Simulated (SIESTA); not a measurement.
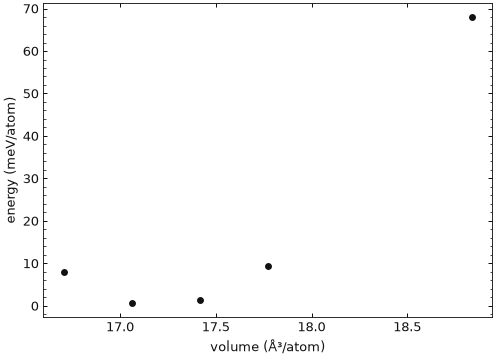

The plot gives the computed energy against volume for Au, space group P6_3/mmc (No. 194).

Cell as given: a = 2.900 Å, b = 2.900 Å, c = 4.880 Å, α = 90.00°, β = 90.00°, γ = 120.00°; 2 atoms.

Computed with SIESTA 5.4.2: DFT in numerical atomic orbitals with pseudopotentials, no spin polarisation; energies at scaled volumes of the given cell, shape and fractions fixed, counted from the fit's minimum, third-order Birch-Murnaghan fit. Level: PBEsol.

- k mesh: 11×11×6
- occupations: Fermi–Dirac
- smearing width: 0.05 eV
- potentials: PseudoDojo 0.4 standard, converted to PSML, two zetas on semicore shells
- program settings: basis DZP, mesh cutoff 800 Ry

The points at volume 18.13 Å³/atom and 18.48 Å³/atom are left out of the plot. What values does the calculation give there?

```
volume (Å³/atom)  energy (meV/atom)
           18.13              23.80
           18.48              43.31
```

Keep in mind: mulliken charges mean little with such far-reaching orbitals; short basis over semicore shells; spin-orbit coupling left out, heavy elements; the atomic fractions, and in a volume scan the shape, are frozen while scaling, which makes layered, chain and framework solids too stiff.

Timing: the PBEsol equation of state behind this (2 atoms in its input) needed 3.3 min of wall time on one thread of Arm Neoverse V2. The host was shared with other jobs, which can slow a run.
